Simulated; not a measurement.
# Molecular dynamics of AlN (part 3 of 4)

Continued. System: AlN (P6₃/mmc, 16 atoms in the cell). Method: DFT PBE, scalar-relativistic, plane waves, PAW, no spin polarisation; cutoff 420 eV, 2×2×2 k-mesh, Fermi–Dirac smearing of 0.1034 eV. The structure derives from a Materials Project entry. Some settings of this run were made unusual or wrong on purpose.

Geometry of the input (Å; fractional positions):
```
1.6779  2.9061  -4.2427
1.6779  2.9061  4.2427
5.0336  -2.9061  0.0000
Al 0.8750  0.6250  0.8333
Al 0.1250  0.8750  0.3333
Al 0.3750  0.1250  0.8333
Al 0.6250  0.3750  0.3333
Al 0.1250  0.3750  0.1667
Al 0.3750  0.6250  0.6667
Al 0.6250  0.8750  0.1667
Al 0.8750  0.1250  0.6667
N  0.1250  0.3750  0.8333
N  0.3750  0.6250  0.3333
N  0.6250  0.8750  0.8333
N  0.8750  0.1250  0.3333
N  0.8750  0.6250  0.1667
N  0.1250  0.8750  0.6667
N  0.3750  0.1250  0.1667
N  0.6250  0.3750  0.6667
```

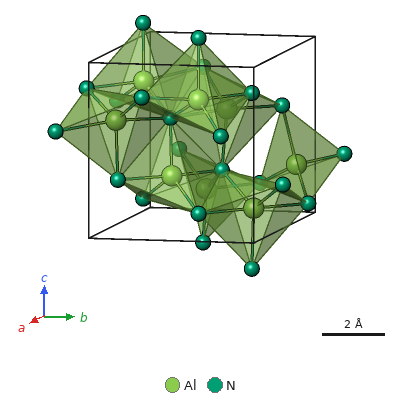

The geometry at step 14 of the log (polyhedral view of the cell of the calculation, seen slightly off an axis; polyhedra are completed across the faces of the cell).

Trajectory as extended XYZ, continued:
```
16
Lattice="1.6779 2.9061 -4.2427 1.6779 2.9061 4.2427 5.0336 -2.9061 0.0000" Properties=species:S:1:pos:R:3:forces:R:3 step=7 time_fs=56.0 energy=-7389.52867 temperature=804.5 pressure_GPa=-0.21
Al    6.7050    2.1422   -1.1756    1.0521   0.3276   0.9019
Al    3.4556    1.9455    2.8410   -0.5762   0.9801   2.9507
Al    5.0197   -0.7788   -1.0208    2.2136  -0.4980  -0.9110
Al    3.3824    1.9707   -0.9612   -1.2784   0.8709  -1.6341
Al    1.6052    1.0062    0.9545    0.1763  -0.8427   0.6399
Al    5.1389    1.0640    0.8570   -0.2551   0.5762   1.7448
Al    3.3858    4.0044    0.9063   -0.1471   1.0660  -0.1037
Al    5.0371    1.2000   -3.1751    0.4210  -2.6832  -0.3692
N     4.9831   -0.8843    1.0823    1.1031   1.4056  -1.2984
N     3.2637    2.0505    1.0411    0.9552  -0.0877  -1.7928
N     6.5329    2.2312    0.8095    3.0074  -0.5102   0.3347
N     3.4930    1.9755   -3.2160   -3.9199   1.4932  -0.1369
N     3.2705    3.9428   -1.1436    1.5838  -0.2662   0.5029
N     5.2569    1.1878    2.9653   -3.6999  -1.6438  -0.3897
N     1.6654    1.0470   -0.9930   -0.1236   0.1520  -1.5297
N     5.0760    1.0972   -1.1467   -0.5124  -0.3397   1.0904
16
Lattice="1.6779 2.9061 -4.2427 1.6779 2.9061 4.2427 5.0336 -2.9061 0.0000" Properties=species:S:1:pos:R:3:forces:R:3 step=8 time_fs=64.0 energy=-7390.30639 temperature=1140.6 pressure_GPa=-1.89
Al    6.7162    2.2178   -1.1488    1.3822  -1.5494  -0.1892
Al    3.4506    1.9678    2.8745   -1.7539   0.5899   1.5583
Al    5.0396   -0.7686   -1.1438    1.1209  -1.1207  -0.0529
Al    3.3784    1.9533   -1.0521   -1.6105   1.4540  -0.5368
Al    1.6069    1.0069    0.9791    0.1469  -0.3155   0.1910
Al    5.0837    1.1223    0.8549   -0.8016  -0.8167   1.0864
Al    3.4456    4.0545    0.9362   -2.0226  -1.0529  -0.6572
Al    5.0288    1.1698   -3.1742    0.0120  -0.8110  -0.8738
N     5.0508   -0.8789    1.0228   -0.6474   1.3317  -1.1556
N     3.1753    2.0592    1.0134    2.5314  -0.1591  -1.4244
N     6.5773    2.1251    0.7889    2.7766   1.2832   1.5349
N     3.3735    1.9971   -3.2477    0.1741   0.5677  -0.0390
N     3.3348    3.8848   -1.1638    0.6105   0.8610   0.4877
N     5.1480    1.1658    2.9835   -0.7658   0.2513  -0.1429
N     1.6921    0.9855   -1.1050   -0.4387   0.9693  -0.7778
N     5.0950    1.1791   -1.2099   -0.7140  -1.4827   0.9915
16
Lattice="1.6779 2.9061 -4.2427 1.6779 2.9061 4.2427 5.0336 -2.9061 0.0000" Properties=species:S:1:pos:R:3:forces:R:3 step=9 time_fs=72.0 energy=-7390.48185 temperature=1288.7 pressure_GPa=-2.40
Al    6.7355    2.2333   -1.1084    0.7218  -1.6466  -0.7509
Al    3.3893    1.9963    2.9314   -1.9415   0.9586   0.6277
Al    5.0609   -0.8101   -1.2417    0.2845  -0.6459   0.8205
Al    3.3212    1.9485   -1.1468   -0.6092   1.2107   0.4803
Al    1.6018    1.0262    1.0667    0.1015  -0.0570  -0.3748
Al    5.0167    1.1570    0.8556   -0.5564  -1.1867   0.4595
Al    3.4324    4.0691    0.9599   -3.0984  -2.6593  -0.7113
Al    5.0084    1.1273   -3.1975    0.3665   0.6072  -0.9292
N     5.0722   -0.8465    0.9269   -1.1191   0.7307  -0.2797
N     3.1560    2.0557    0.9548    2.7490  -0.3108  -0.9752
N     6.6837    2.0111    0.8764    0.6091   2.0536   0.4531
N     3.2627    2.0177   -3.3164    3.0407   1.1013   0.2984
N     3.4413    3.8617   -1.1712   -1.0515   1.2380   0.0139
N     5.0037    1.2008    3.0136    1.7811  -0.5692   0.0822
N     1.6534    1.0190   -1.2559   -0.0970   0.4302   0.0518
N     5.1185    1.1971   -1.2466   -1.1812  -1.2547   0.7338
16
Lattice="1.6779 2.9061 -4.2427 1.6779 2.9061 4.2427 5.0336 -2.9061 0.0000" Properties=species:S:1:pos:R:3:forces:R:3 step=10 time_fs=80.0 energy=-7390.37993 temperature=1099.0 pressure_GPa=-2.07
Al    6.7724    2.2207   -1.0877   -1.0604  -1.2389  -0.5781
Al    3.2822    2.0492    3.0086    1.4420   1.4050   0.8681
Al    5.0816   -0.8796   -1.3243   -1.6368   1.4209   1.9769
Al    3.2352    1.9848   -1.1894    1.1659   0.3097   0.5615
Al    1.5992    1.0689    1.1722   -0.0166  -0.1324  -1.8301
Al    4.9399    1.1507    0.8867    0.4835  -1.0988  -0.2706
Al    3.3352    4.0070    0.9617    0.8694  -1.3114  -0.9343
Al    5.0193    1.1015   -3.2240    0.5293   1.2608  -0.4606
N     5.0516   -0.7891    0.8168   -0.1454  -0.6890   0.8594
N     3.2208    2.0223    0.8620    0.7825   0.1670  -0.0012
N     6.7466    1.9718    0.9693   -1.6668   2.2210  -1.8089
N     3.3263    2.0350   -3.3888   -0.1726   0.7047   0.7609
N     3.4838    3.9212   -1.1734   -3.0816   0.3336  -0.0084
N     4.9452    1.2077    3.0240    1.5919  -0.9845  -0.3062
N     1.5950    1.1203   -1.3675    1.3762  -1.8354   0.6585
N     5.0805    1.1868   -1.2648   -0.4603  -0.5322   0.5132
16
Lattice="1.6779 2.9061 -4.2427 1.6779 2.9061 4.2427 5.0336 -2.9061 0.0000" Properties=species:S:1:pos:R:3:forces:R:3 step=11 time_fs=88.0 energy=-7389.95010 temperature=812.5 pressure_GPa=-0.60
Al    6.7965    2.1896   -1.1056   -2.5608  -0.4598   0.2036
Al    3.2153    2.1556    3.0933    2.9804  -0.0487   1.3476
Al    5.0501   -0.9007   -1.3600   -1.6247   2.1477   2.0669
Al    3.1748    2.0159   -1.1984    2.9178   0.1094   0.1554
Al    1.6083    1.0878    1.2348   -0.0958  -0.0629  -3.1339
Al    4.8523    1.1162    0.9113    2.6931  -0.7735  -0.4194
Al    3.2628    3.9192    0.9588    1.5051   0.4397  -1.1643
Al    5.0675    1.1135   -3.2244   -0.1585   0.9144  -0.3561
N     5.0210   -0.7451    0.7919    0.8725  -1.8283   0.9983
N     3.3002    1.9925    0.7793   -2.3058   1.1400   1.0442
N     6.7304    2.0371    0.9797   -1.1586   0.8914  -2.2789
N     3.3807    2.0562   -3.4034   -1.3075   0.9348   0.5501
N     3.3812    4.0190   -1.1703   -1.6567  -0.1833   0.2482
N     5.0034    1.1642    3.0066   -0.3691  -0.2418  -0.3577
N     1.6187    1.1730   -1.4114   -0.0505  -2.6635   0.7675
N     5.0105    1.1906   -1.2695    0.3191  -0.3156   0.3284
16
Lattice="1.6779 2.9061 -4.2427 1.6779 2.9061 4.2427 5.0336 -2.9061 0.0000" Properties=species:S:1:pos:R:3:forces:R:3 step=12 time_fs=96.0 energy=-7389.97466 temperature=898.9 pressure_GPa=1.12
Al    6.7526    2.1621   -1.1211   -3.5944   0.7589   0.7641
Al    3.2247    2.2597    3.1927    1.2811  -2.4063   0.9297
Al    4.9778   -0.8619   -1.3458    0.2173   1.6535   0.5968
Al    3.1832    2.0367   -1.1971    2.2902   0.3833  -0.2667
Al    1.6141    1.0938    1.2138   -0.0629   0.5386  -1.7414
Al    4.8016    1.0679    0.9058    3.2390   0.1366  -0.0843
Al    3.2227    3.8646    0.9925    0.7251   2.0154  -1.9145
Al    5.1332    1.1477   -3.2400   -1.4270  -0.1492  -0.3745
N     5.0281   -0.7688    0.8507    0.8717  -1.1824  -0.0194
N     3.2979    2.0207    0.7584   -2.3226   0.3187   0.9405
N     6.7156    2.1180    0.8937   -0.7374  -0.2570  -0.2272
N     3.3978    2.1192   -3.3813   -0.8652   0.2853   0.3423
N     3.1952    4.1150   -1.1568    3.0619  -1.8656  -0.3350
N     5.0760    1.1177    2.9671   -2.0118   0.5272  -0.1001
N     1.6311    1.1381   -1.4112   -0.9421  -0.5996   0.8025
N     4.9659    1.1623   -1.2879    0.2771  -0.1574   0.6870
16
Lattice="1.6779 2.9061 -4.2427 1.6779 2.9061 4.2427 5.0336 -2.9061 0.0000" Properties=species:S:1:pos:R:3:forces:R:3 step=13 time_fs=104.0 energy=-7390.10987 temperature=888.4 pressure_GPa=1.03
Al    6.6234    2.1559   -1.1321   -0.7264  -0.3096   0.2982
Al    3.2575    2.3034    3.3133   -0.0303  -3.4216  -1.1372
Al    4.9133   -0.8051   -1.3114    1.1205   0.4843  -0.1425
Al    3.2378    2.0773   -1.1910    0.3677   0.5024  -0.2453
Al    1.6035    1.0984    1.1492    0.9231   1.2430   0.3219
Al    4.8286    1.0391    0.9078    1.5303   1.1691   0.1423
Al    3.1839    3.8750    1.0149    0.4150   2.0920  -2.0145
Al    5.1493    1.1418   -3.2903   -1.8727  -0.0796  -0.1033
N     5.0780   -0.8475    0.9179   -0.9127   0.7583  -0.8226
N     3.2464    2.0714    0.7550   -0.4033  -1.4233   0.7278
N     6.6844    2.1907    0.7871   -0.9282  -1.3378   1.7824
N     3.3929    2.1823   -3.3681   -0.1384  -0.9224   1.2227
N     3.1507    4.0966   -1.1305    2.7158  -1.0564  -0.7856
N     5.0530    1.1058    2.9501   -1.8405   1.2046  -0.0597
N     1.6063    1.1209   -1.3730   -0.5959   1.2160   0.1461
N     4.9231    1.1318   -1.2881    0.3760  -0.1191   0.6694
16
Lattice="1.6779 2.9061 -4.2427 1.6779 2.9061 4.2427 5.0336 -2.9061 0.0000" Properties=species:S:1:pos:R:3:forces:R:3 step=14 time_fs=112.0 energy=-7390.35245 temperature=1015.2 pressure_GPa=-0.70
Al    6.5136    2.1292   -1.1504    1.5400  -0.1870   0.0186
Al    3.2845    2.2686    3.3960   -0.5247  -1.7930  -3.0073
Al    4.8967   -0.7648   -1.2743    0.7171  -0.3390  -0.0701
Al    3.2873    2.1286   -1.2064   -0.5819  -0.2729   0.4755
Al    1.5805    1.1116    1.0887    2.9104   1.0183   0.8226
Al    4.9358    1.0364    0.9323   -0.6891   1.6918  -0.1257
Al    3.1502    3.9500    0.9880    0.7596  -0.1195  -1.0170
Al    5.0963    1.1397   -3.3279   -1.0168   0.3299   0.3137
N     5.1019   -0.8988    0.9611   -3.0159   1.7112  -0.5812
N     3.2242    2.0628    0.7216    0.2892  -0.5305   1.2254
N     6.6162    2.2172    0.7845   -0.3714  -1.7281   1.2211
N     3.4222    2.1717   -3.2888   -0.5424  -0.7892   0.6240
N     3.2537    4.0242   -1.1407    0.5503   1.5467  -0.0940
N     4.9395    1.1758    2.9288   -0.3876   0.3219   0.7481
N     1.5542    1.2022   -1.3131   -0.3998  -0.5802  -0.4740
N     4.9018    1.1152   -1.2196    0.7628  -0.2803  -0.0798
16
Lattice="1.6779 2.9061 -4.2427 1.6779 2.9061 4.2427 5.0336 -2.9061 0.0000" Properties=species:S:1:pos:R:3:forces:R:3 step=15 time_fs=120.0 energy=-7390.23188 temperature=711.5 pressure_GPa=-1.39
Al    6.4803    2.1065   -1.1686    1.6604   0.6066  -0.0021
Al    3.2953    2.1911    3.3852   -1.0047   0.2455  -2.1661
Al    4.9284   -0.7343   -1.2552   -0.8706  -0.4528   0.1653
Al    3.3063    2.1550   -1.2086   -0.6690  -0.8838   1.0852
Al    1.6141    1.1370    1.0524    1.1054   1.0384   0.4328
Al    5.0215    1.0623    0.9474   -2.4924   1.1139  -0.1280
Al    3.1625    4.0182    0.9692    0.8102  -1.3926  -0.2075
Al    5.0244    1.1738   -3.3344   -0.0396  -1.2599   0.2095
N     4.9711   -0.8829    0.9877    0.3535   0.7215   0.2269
N     3.2158    2.0481    0.7190    0.5135   0.7305   0.9262
N     6.5592    2.1603    0.8680    0.9417   0.0277  -0.3363
N     3.4669    2.1058   -3.1900   -2.5122   0.9767  -1.1037
N     3.3943    4.0314   -1.1608   -1.1041   1.8015   0.3280
N     4.8448    1.2886    2.9362    1.5571  -1.4545   1.0572
N     1.4803    1.2534   -1.2764    0.9914  -1.7356  -0.2209
N     4.9120    1.1065   -1.1500    0.7592  -0.0830  -0.2666
16
Lattice="1.6779 2.9061 -4.2427 1.6779 2.9061 4.2427 5.0336 -2.9061 0.0000" Properties=species:S:1:pos:R:3:forces:R:3 step=16 time_fs=128.0 energy=-7390.03370 temperature=857.4 pressure_GPa=-0.25
Al    6.4981    2.1129   -1.1787    1.6926   0.6735  -0.4870
Al    3.2942    2.1158    3.3137   -0.9175   2.6451  -0.8849
Al    4.9399   -0.7200   -1.2818   -0.4508  -0.4539   0.9218
Al    3.2918    2.1464   -1.1842   -0.4851  -0.3935   0.7070
Al    1.6778    1.1717    1.0238   -1.5087  -0.1055   0.3482
Al    5.0232    1.1332    0.9481   -2.6642  -0.2234  -0.0678
Al    3.2014    4.0643    0.9639    1.1824  -1.4719   0.1860
Al    4.9540    1.1763   -3.3410    0.2657  -1.1796   0.0575
N     4.8336   -0.8667    1.0352    3.0665   1.3569   0.4415
N     3.2058    2.0621    0.7558    1.5428   1.5116   0.3958
N     6.6144    2.1282    0.9524    0.0297   0.8192  -1.1317
N     3.3922    2.0703   -3.1522   -2.2650   1.3601  -1.2628
N     3.4579    4.1097   -1.1533   -3.0236  -0.5576   0.0011
N     4.8613    1.3743    3.0251    2.3562  -2.7375   0.0661
N     1.4827    1.1970   -1.2717    0.8567  -0.9525   0.6237
N     4.9400    1.1346   -1.1023    0.3224  -0.2910   0.0854
16
Lattice="1.6779 2.9061 -4.2427 1.6779 2.9061 4.2427 5.0336 -2.9061 0.0000" Properties=species:S:1:pos:R:3:forces:R:3 step=17 time_fs=136.0 energy=-7390.31665 temperature=968.1 pressure_GPa=-1.27
Al    6.5438    2.1419   -1.1939    1.6595  -0.0008  -0.7905
Al    3.3067    2.0916    3.2410   -0.6020   2.2344  -0.8743
Al    4.9318   -0.7337   -1.3324    1.6437  -0.1629   1.8684
Al    3.2786    2.1136   -1.1701   -0.3522   0.2437   0.5805
Al    1.7089    1.1838    0.9944   -2.1615   0.2143   0.3718
Al    4.9821    1.2318    0.9288   -1.2330  -1.5963  -0.0541
Al    3.2511    4.1010    0.9607    0.7107  -1.6438   0.0552
Al    4.8790    1.1328   -3.3487    1.8974   1.0461   0.4564
N     4.8445   -0.8103    1.1205    1.2391   0.7682  -0.3137
N     3.2556    2.1613    0.7934    0.7827   0.2150   0.5995
N     6.7194    2.1300    0.9825   -2.2790   1.1227  -0.9631
N     3.2281    2.0684   -3.1103    1.2783   0.9571  -1.8269
N     3.3733    4.1822   -1.1608   -1.2982  -1.3168  -0.0542
N     4.9901    1.3709    3.1123   -1.2586  -2.3396  -0.0302
N     1.5455    1.1198   -1.2495    0.0453   0.0510   1.4572
N     4.9688    1.1270   -1.0343   -0.0718   0.2078  -0.4822
16
Lattice="1.6779 2.9061 -4.2427 1.6779 2.9061 4.2427 5.0336 -2.9061 0.0000" Properties=species:S:1:pos:R:3:forces:R:3 step=18 time_fs=144.0 energy=-7389.85302 temperature=506.6 pressure_GPa=-0.88
Al    6.5910    2.1514   -1.2188    0.6727   0.4537   0.1520
Al    3.2946    2.1075    3.1887   -0.0413   0.9961  -0.4628
Al    4.9625   -0.7304   -1.3358    0.9430  -0.9032   1.8001
Al    3.2810    2.0955   -1.1658   -0.2616   0.5502   0.3305
Al    1.7031    1.1927    0.9864   -1.9478   0.8181   0.2578
Al    4.9399    1.3001    0.8962    0.4744  -2.4546   0.6991
Al    3.3202    4.0805    0.9625   -2.2494   0.2709  -0.1758
Al    4.8591    1.0990   -3.3302    2.2219   2.1138   0.0283
N     4.8871   -0.7284    1.1870   -0.0274  -0.0052  -1.9123
N     3.3549    2.2928    0.8353   -1.0419  -2.4943   0.3911
N     6.7008    2.1543    0.9904   -1.2474   0.0156  -0.1426
N     3.1384    2.0853   -3.1243    3.8869   1.6742  -0.9424
N     3.2633    4.2678   -1.1531    1.4303  -2.2641  -0.2936
N     5.0450    1.2737    3.1668   -2.3372  -0.6509   0.0868
N     1.5888    1.0858   -1.1860    0.0727   0.9219   1.5239
N     4.9929    1.0975   -0.9938   -0.5480   0.9580  -1.3401
16
Lattice="1.6779 2.9061 -4.2427 1.6779 2.9061 4.2427 5.0336 -2.9061 0.0000" Properties=species:S:1:pos:R:3:forces:R:3 step=19 time_fs=152.0 energy=-7390.00461 temperature=816.0 pressure_GPa=-0.15
Al    6.6320    2.1393   -1.2347   -1.3945   1.2851   0.2782
Al    3.2657    2.1584    3.1573    1.0102  -0.0135   0.1711
Al    5.0117   -0.7182   -1.2944   -0.8972  -1.6551   1.3926
Al    3.2595    2.0964   -1.1876    0.6813   0.5254   0.1277
Al    1.6666    1.2185    0.9967   -1.4758   0.6803  -0.0293
Al    4.9027    1.2995    0.9062    1.6762  -2.1567   0.3357
Al    3.3403    4.0412    0.9410   -1.9362   3.5514  -0.2107
Al    4.8980    1.1212   -3.3163    1.4868   1.9933  -0.1761
N     4.8727   -0.6357    1.1412    0.4170  -1.0627  -1.4800
N     3.4062    2.3315    0.8928   -2.0019  -3.7115   0.3230
N     6.6076    2.2050    1.0305    0.4826  -1.7537   0.1064
N     3.2026    2.1191   -3.1831    1.5514   1.1979   0.1752
N     3.2294    4.3192   -1.1325    2.3261  -3.0069  -0.4748
N     5.0057    1.1490    3.2214   -1.2419   1.4275  -0.5292
N     1.6268    1.1302   -1.0745   -0.1717   0.8588   0.4084
N     4.9864    1.0898   -1.0605   -0.5123   1.8403  -0.4183
16
Lattice="1.6779 2.9061 -4.2427 1.6779 2.9061 4.2427 5.0336 -2.9061 0.0000" Properties=species:S:1:pos:R:3:forces:R:3 step=20 time_fs=160.0 energy=-7390.69772 temperature=985.8 pressure_GPa=-1.33
Al    6.6470    2.1496   -1.2559   -1.0615   0.3110   0.5798
Al    3.2822    2.2048    3.1396    1.3302  -0.3775   0.1760
Al    5.0384   -0.7380   -1.2455   -1.5475  -0.8786   0.9410
Al    3.2597    2.0979   -1.2244    1.2981   0.7020   0.1958
Al    1.5925    1.2689    1.0093    0.1597  -0.0196   0.0096
Al    4.8894    1.2379    0.9279    1.5417   0.0678  -0.1969
Al    3.3279    4.0592    0.8996   -0.7425   1.8500  -0.4182
Al    4.9592    1.1708   -3.3120    0.3763   0.2985   0.3292
N     4.8647   -0.5856    1.0467    1.1624  -2.3056  -0.2301
N     3.3682    2.2527    0.9836   -1.4445  -0.8071   0.5427
N     6.5639    2.1916    1.0965    1.2504  -1.8752  -0.6245
N     3.3305    2.1357   -3.1991   -1.6561   1.0612   0.3025
N     3.3179    4.2308   -1.1193   -0.6322  -1.5795  -0.4752
N     4.9248    1.0760    3.2754    0.2039   2.0320  -1.2712
N     1.6373    1.2099   -0.9477   -0.3568  -0.1426  -0.9176
N     4.9691    1.1059   -1.1931    0.1183   1.6631   1.0571
```

Time and hardware: the PBE dynamics run behind this (16 atoms in its input) needed 20 s (wall time) on 4 threads (processor not recorded). Command: `dft run input.yaml --threads 4 --pin off --max-ram 5120MiB --backend cpu --events-out ev --progress --plain --runs-dir out`. The program was a development build.
